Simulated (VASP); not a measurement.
# Geometry relaxation of NaFeO2 (part 2 of 4)

NaFeO2 (R-3m, 4 atoms in the cell); Kohn-Sham DFT of a periodic cell, LDA, VASP PAW LDA potentials, recommended, spin-polarised (VASP 6.6.1); cutoff 250 eV, 7×7×7 k-mesh, fermi-dirac of 0.05 eV, collinear spins. The structure derives from a Materials Project entry. Some settings of this run were made unusual or wrong on purpose.

Geometry of the input (Å; fractional positions):
```
1.5090  0.8712  5.3371
-1.5090  0.8712  5.3371
0.0000  -1.7424  5.3371
Fe 0.5000  0.5000  0.5000
Na 0.0000  0.0000  0.0000
O  0.2349  0.2349  0.2349
O  0.7651  0.7651  0.7651
```

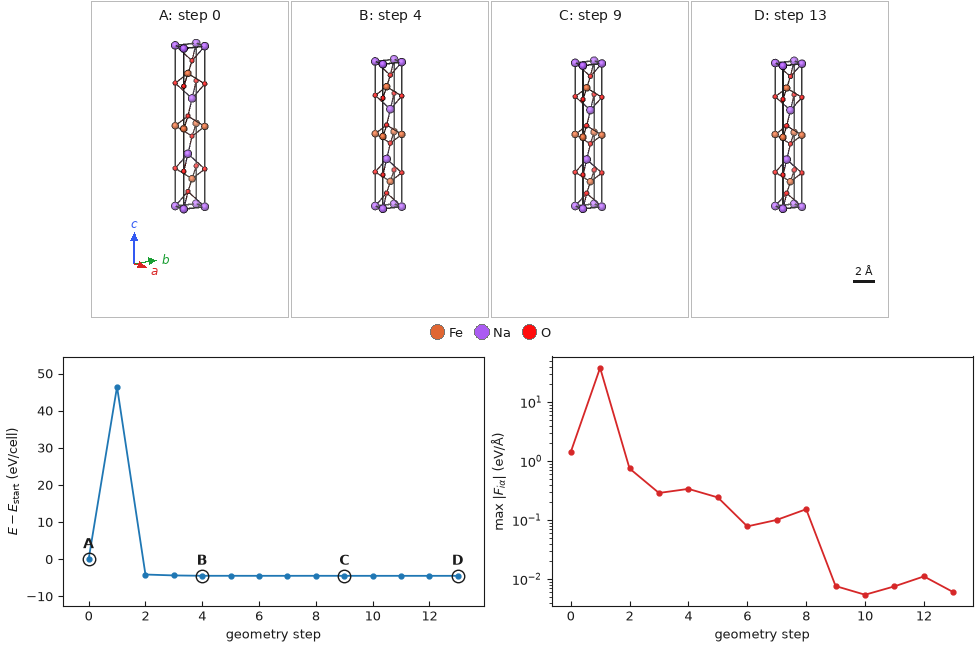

**Figure 1.** Frames of the relaxation (ball-and-stick view of the cell 3 times as large as that of the calculation, set on its symmetry axes, seen slightly off an axis) above the curves, on which the letters mark them (steps are counted from 0).

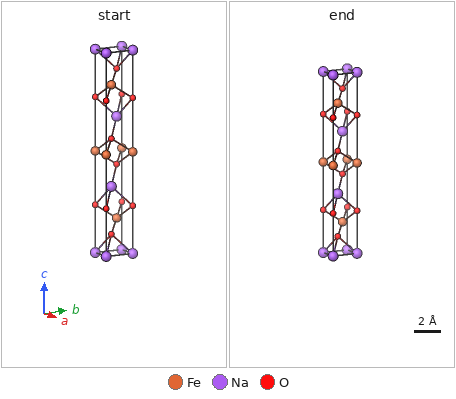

**Figure 2.** Before (left) and after (right) the relaxation, at one scale (ball-and-stick view of the cell 3 times as large as that of the calculation, set on its symmetry axes, seen slightly off an axis). The largest moves relative to the cell, 0.012 Å, are those of O3 and O4. Na and Fe stay in place. The volume changes by −27.4 %, with a = b 3.018 → 2.725 Å (−9.7 %), c 16.011 → 14.255 Å (−11.0 %). Distances before and after: Na2–O3 2.350 → 2.101 Å, Fe1–O3 2.056 → 1.856 Å. The space group stays R-3m (No. 166). Over 13 geometry steps the energy falls by 4.463 eV per cell of the calculation. Largest force component: 1.4 eV/Å at the start, 0.006 eV/Å at the end. (Atoms are counted from 1 in the order of the input.)

Parts of OUTCAR:
```
PREC = Normal
   ENCUT = 250
   EDIFF = 1E-6
   ISMEAR = -1
   LREAL = False
   LASPH = True
   NELM = 82
   ISIF = 3
   ISPIN = 2
   LORBIT = 11
   GGA = CA
   IBRION = 2
   NSW = 30
   EDIFFG = -0.01
   PSTRESS = 0

 ion  position               nearest neighbor table
   1  0.500  0.500  0.500-   3 2.06   4 2.06   3 2.06   3 2.06   4 2.06   4 2.06
   2  0.000  0.000  0.000-   4 2.35   4 2.35   3 2.35   3 2.35   4 2.35   3 2.35
   3  0.235  0.235  0.235-   1 2.06   1 2.06   1 2.06   2 2.35   2 2.35   2 2.35
   4  0.765  0.765  0.765-   1 2.06   1 2.06   1 2.06   2 2.35   2 2.35   2 2.35

  LATTYP: Found a trigonal (rhomboedric) cell.
 ALAT       =     5.6142918612
 COS(alpha) =     0.8555158434

  Lattice vectors:

 A1 = (   1.5090029946,   0.8712232851,   5.3370547170)
 A2 = (  -1.5090029946,   0.8712232851,   5.3370547170)
 A3 = (   0.0000000000,  -1.7424465703,   5.3370547170)

Analysis of symmetry for initial positions (statically):
=====================================================================
 Subroutine PRICEL returns:
 Original cell was already a primitive cell.

 Routine SETGRP: Setting up the symmetry group for a
 trigonal (rhombohedral) supercell.

 Subroutine GETGRP returns: Found 12 space group operations
 (whereof 12 operations were pure point group operations)
 out of a pool of 12 trial point group operations.

The static configuration has the point symmetry D_3d.

Analysis of symmetry for dynamics (positions and initial velocities):
=====================================================================
 Subroutine PRICEL returns:
 Original cell was already a primitive cell.

 Routine SETGRP: Setting up the symmetry group for a
 trigonal (rhombohedral) supercell.

 Subroutine GETGRP returns: Found 12 space group operations
 (whereof 12 operations were pure point group operations)
 out of a pool of 12 trial point group operations.

The dynamic configuration has the point symmetry D_3d.

Analysis of structural, dynamic, and magnetic symmetry:
=====================================================================
 Subroutine PRICEL returns:
 Original cell was already a primitive cell.

 Routine SETGRP: Setting up the symmetry group for a
 trigonal (rhombohedral) supercell.

 Subroutine GETGRP returns: Found 12 space group operations
 (whereof 12 operations were pure point group operations)
 out of a pool of 12 trial point group operations.

The overall configuration has the point symmetry D_3d.

 Subroutine INISYM returns: Found 12 space group operations
 (whereof 12 operations are pure point group operations),
 and found     1 'primitive' translations

----------------------------------------------------------------------------------------

                                     Primitive cell

  volume of cell :      42.0991

  direct lattice vectors                    reciprocal lattice vectors
     1.509002995  0.871223285  5.337054717     0.331344604  0.191301896  0.062456420
    -1.509002995  0.871223285  5.337054717    -0.331344604  0.191301896  0.062456420
     0.000000000 -1.742446570  5.337054717     0.000000000 -0.382603793  0.062456420

  length of vectors
     5.614291861  5.614291861  5.614291861     0.387667985  0.387667985  0.387667985

  position of ions in fractional coordinates (direct lattice)
     0.500000000  0.500000000  0.500000000
     0.000000000  0.000000000  0.000000000
     0.234861160  0.234861160  0.234861160
     0.765138840  0.765138840  0.765138840

  ion indices of the primitive-cell ions
   primitive index   ion index
                 1           1
                 2           2
                 3           3
                 4           4

----------------------------------------------------------------------------------------

 KPOINTS: regular mesh

Automatic generation of k-mesh.
 Grid dimensions read from file:
 generate k-points for:    7    7    7

 Generating k-lattice:

  Cartesian coordinates                     Fractional coordinates (reciprocal lattice)
     0.047334943  0.027328842  0.008922346     0.142857143  0.000000000  0.000000000
    -0.047334943  0.027328842  0.008922346     0.000000000  0.142857143  0.000000000
     0.000000000 -0.054657685  0.008922346    -0.000000000 -0.000000000  0.142857143

  Length of vectors
     0.055381141  0.055381141  0.055381141

  Shift w.r.t. Gamma in fractional coordinates (k-lattice)
     0.000000000  0.000000000  0.000000000

 Subroutine IBZKPT returns following result:
 ===========================================

 Found     44 irreducible k-points:

 Following reciprocal coordinates:
            Coordinates               Weight
  0.000000  0.000000  0.000000      1.000000
  0.142857  0.000000  0.000000      6.000000
  0.285714 -0.000000  0.000000      6.000000
  0.428571  0.000000  0.000000      6.000000
  0.142857  0.142857  0.000000      6.000000
  0.285714  0.142857  0.000000     12.000000
  0.428571  0.142857  0.000000     12.000000
 -0.428571  0.142857 -0.000000     12.000000
 -0.285714  0.142857  0.000000     12.000000
 -0.142857  0.142857  0.000000      6.000000
  0.285714  0.285714  0.000000      6.000000
  0.428571  0.285714  0.000000     12.000000
 -0.428571  0.285714 -0.000000     12.000000
 -0.285714  0.285714  0.000000      6.000000
  0.428571  0.428571  0.000000      6.000000
 -0.428571  0.428571  0.000000      6.000000
  0.142857  0.142857  0.142857      2.000000
  0.285714  0.142857  0.142857      6.000000
  0.428571  0.142857  0.142857      6.000000
 -0.428571  0.142857  0.142857      6.000000
 -0.285714  0.142857  0.142857      6.000000
 -0.142857  0.142857  0.142857      6.000000
  0.285714  0.285714  0.142857      6.000000
  0.428571  0.285714  0.142857     12.000000
 [... further k-points ...]
   k-points           NKPTS =     44   k-points in BZ     NKDIM =     44   number of bands    NBANDS=     19
   number of dos      NEDOS =    301   number of ions     NIONS =      4
   total plane-waves  NPLWV =  13824
   dimension x,y,z NGX =    24 NGY =   24 NGZ =   24
   dimension x,y,z NGXF=    48 NGYF=   48 NGZF=   48
   ions per type =               1   1   2
   NGX,Y,Z   is equivalent  to a cutoff of   7.11,  7.11,  7.11 a.u.
   NGXF,Y,Z  is equivalent  to a cutoff of  14.21, 14.21, 14.21 a.u.
 SYSTEM =  unknown system
   PREC   = normal    normal or accurate (medium, high low for compatibility)
   ISTART =      0    job   : 0-new  1-cont  2-samecut
   ICHARG =      2    charge: 1-file 2-atom 10-const
   ISPIN  =      2    spin polarized calculation?
   LNONCOLLINEAR =      F non collinear calculations
   LSORBIT =      F    spin-orbit coupling
   LASPH  =      T    aspherical Exc in radial PAW
   ENCUT  =  250.0 eV  18.37 Ry    4.29 a.u.   7.24  7.24  7.24*2*pi/ulx,y,z
   NELM   =     82;   NELMIN=  2; NELMDL= -5     # of ELM steps
   EDIFF  = 0.1E-05   stopping-criterion for ELM
   LREAL  =      F    real-space projection
   EDIFFG = -.1E-01   stopping-criterion for IOM
   NSW    =     30    number of steps for IOM
   IBRION =      2    ionic relax: 0-MD 1-quasi-New 2-CG
   NFREE  =      1    steps in history (QN), initial steepest desc. (CG)
   ISIF   =      3    stress and relaxation
   ISYM   =      2    0-nonsym 1-usesym 2-fastsym
   POTIM  = 0.5000    time-step for ionic-motion
   TEBEG  =    0.0;   TEEND  =   0.0 temperature during run
   PSTRESS=    0.0 pullay stress
   NELECT =      27.0000    total number of electrons
   NUPDOWN=      -1.0000    fix difference up-down
   EMIN   =  10.00;   EMAX   =-10.00  energy-range for DOS
   EFERMI =   0.00;   METHOD = LEGACY
   ISMEAR =    -1;   SIGMA  =   0.05  broadening in eV -4-tet -1-fermi 0-gaus
   EFERMI_NEDOS =   21; number of points for ismear=-14 and -15
   IALGO  =     38    algorithm
   IMIX   =      4    mixing-type and parameters
     AMIX     =   0.40;   BMIX     =  1.00
     AMIX_MAG =   1.60;   BMIX_MAG =  1.00
  volume/ion in A,a.u.               =      10.52        71.02
  Fermi-wavevector in a.u.,A,eV,Ry     =   1.411796  2.667907 27.118694  1.993168
  Thomas-Fermi vector in A             =   2.533611
   LORBIT       =     11    0 simple, 1 ext, 2 COOP (PROOUT), +10 PAW based schemes
   GGA     = CA    functional components
   LHFCALC =     F    Hartree Fock is set to
   AEXX    =    0.0000 exact exchange contribution
   IVDW    =     0    specifies the selected vdW correction
   LEPSILON=     F    determine dielectric tensor
   LRPA    =     F    only Hartree local field effects (RPA)
 conjugate gradient relaxation of ions
 spin polarized calculation
  energy-cutoff  :      250.00
  volume of cell :       42.10
 maximum number of plane-waves:       386
   NGX = 15   NGY = 15   NGZ = 15

--------------------------------------- Ionic step        1  -------------------------------------------

 number of electron      26.9999995 magnetization       2.7763727

 Free energy of the ion-electron system (eV)
  ---------------------------------------------------
  ext. energy  EPLUGINS =         0.00000000
  ---------------------------------------------------
  free energy    TOTEN  =       -27.95140134 eV

  energy without entropy =      -27.91065550  energy(sigma->0) =      -27.93102842

------------------------ aborting loop because EDIFF is reached ----------------------------------------

  FORCE on cell =-STRESS in cart. coord.  units (eV):
  Direction    XX          YY          ZZ          XY          YZ          ZX
  --------------------------------------------------------------------------------------
  -------------------------------------------------------------------------------------
  Total      -26.2361873    -26.2361873    -25.9039564      0.0000000      0.0000000      0.0000000
  in kB     -998.4787423   -998.4787423   -985.8349291      0.0000000      0.0000000      0.0000000
  external PRESSURE =    -994.2641379 kB  Pullay stress =       0.0000000 kB

 VOLUME and BASIS-vectors are now :
 -----------------------------------------------------------------------------
  energy-cutoff  :      250.00
  volume of cell :       42.10
      direct lattice vectors                 reciprocal lattice vectors
     1.509002995  0.871223285  5.337054717     0.331344604  0.191301896  0.062456420
    -1.509002995  0.871223285  5.337054717    -0.331344604  0.191301896  0.062456420
     0.000000000 -1.742446570  5.337054717     0.000000000 -0.382603793  0.062456420

 POSITION                                       TOTAL-FORCE (eV/Angst)
 -----------------------------------------------------------------------------------
      0.00000     -0.00000      8.00558         0.000000     -0.000000     -0.000000
      0.00000      0.00000      0.00000        -0.000000     -0.000000     -0.000000
      0.00000     -0.00000      3.76040        -0.000000      0.000000     -1.415014
      0.00000     -0.00000     12.25076        -0.000000     -0.000000      1.415014
 -----------------------------------------------------------------------------------
    total drift:                                0.000000     -0.000000      0.000000

  FREE ENERGIE OF THE ION-ELECTRON SYSTEM (eV)
  ---------------------------------------------------
  free  energy   TOTEN  =       -27.9514013383 eV

  energy  without entropy=      -27.9106554993  energy(sigma->0) =      -27.93102842

--------------------------------------- Ionic step        2  -------------------------------------------

 number of electron      27.0000004 magnetization      -0.1146262

 number of electron      27.0000005 magnetization       0.0086139

 E-fermi :  23.6500     XC(G=0): -18.7697     alpha+bet :-35.2597

 val. band max:       23.6363088856   @ k =  -0.4286   0.1429   0.1429
 cond. band min:      23.6548896066   @ k =  -0.4286   0.1429  -0.0000
 fundamental gap:      0.0185807210
 Fermi energy:        23.6500033281

 spin component 1

 k-point     1 :       0.0000    0.0000    0.0000
  band No.  band energies     occupation
      1      -9.1126      1.00000
      2      -7.9049      1.00000
      3      -3.7347      1.00000
      4      -3.7347      1.00000
      5       3.2184      1.00000
      6       4.3635      1.00000
      7       5.9645      1.00000
      8       5.9645      1.00000
      9      16.2183      1.00000
     10      17.1867      1.00000
     11      17.1867      1.00000
     12      18.0669      1.00000
     13      18.0669      1.00000
     14      23.1524      0.99995
     15      30.1677      0.00000
     16      30.1677      0.00000
     17      34.5621      0.00000
     18      35.8596      0.00000
     19      43.4810      0.00000

 k-point     2 :       0.1429    0.0000    0.0000
  band No.  band energies     occupation
      1      -8.9216      1.00000
      2      -7.3013      1.00000
      3      -4.2842      1.00000
      4      -3.9237      1.00000
      5       0.9405      1.00000
      6       5.4921      1.00000
      7       6.7092      1.00000
      8       7.3001      1.00000
      9      13.4424      1.00000
     10      14.6104      1.00000
     11      16.3988      1.00000
     12      19.9344      1.00000
     13      20.8488      1.00000
     14      23.5960      0.74639
     15      29.5729      0.00000
     16      29.8340      0.00000
     17      34.5244      0.00000
     18      37.7136      0.00000
     19      41.1729      0.00000

 k-point     3 :       0.2857   -0.0000    0.0000
  band No.  band energies     occupation
      1      -8.5093      1.00000
      2      -7.9060      1.00000
      3      -4.3341      1.00000
      4      -3.4439      1.00000
      5      -1.0523      1.00000
      6       6.6844      1.00000
      7       8.0611      1.00000
      8       8.9304      1.00000
      9       9.4043      1.00000
     10      13.2656      1.00000
     11      15.7250      1.00000
     12      20.2575      1.00000
     13      22.3834      1.00000
     14      24.1111      0.00010
     15      29.8832      0.00000
     16      30.3032      0.00000
     17      33.7571      0.00000
     18      36.9205      0.00000
     19      43.2678      0.00000

 k-point     4 :       0.4286    0.0000    0.0000
  band No.  band energies     occupation
      1      -9.7330      1.00000
      2      -7.1050      1.00000
      3      -4.6514      1.00000
      4      -3.8483      1.00000
      5      -0.3694      1.00000
      6       5.4762      1.00000
      7       8.3695      1.00000
      8       9.0378      1.00000
      9      11.0491      1.00000
     10      13.6679      1.00000
     11      14.0599      1.00000
     12      19.8119      1.00000
     13      21.9734      1.00000
     14      23.7060      0.24599
     15      30.6684      0.00000
     16      31.2609      0.00000
     17      32.8102      0.00000
     18      38.3240      0.00000
     19      43.2709      0.00000
```

The LDA cell relaxation behind this (4 atoms in its input) took 2.1 min of wall time on one MPI rank of Intel Xeon 6975P-C (Granite Rapids). The command was `mpirun -np 1 vasp_std > vasp.out`. The host was shared with other jobs.
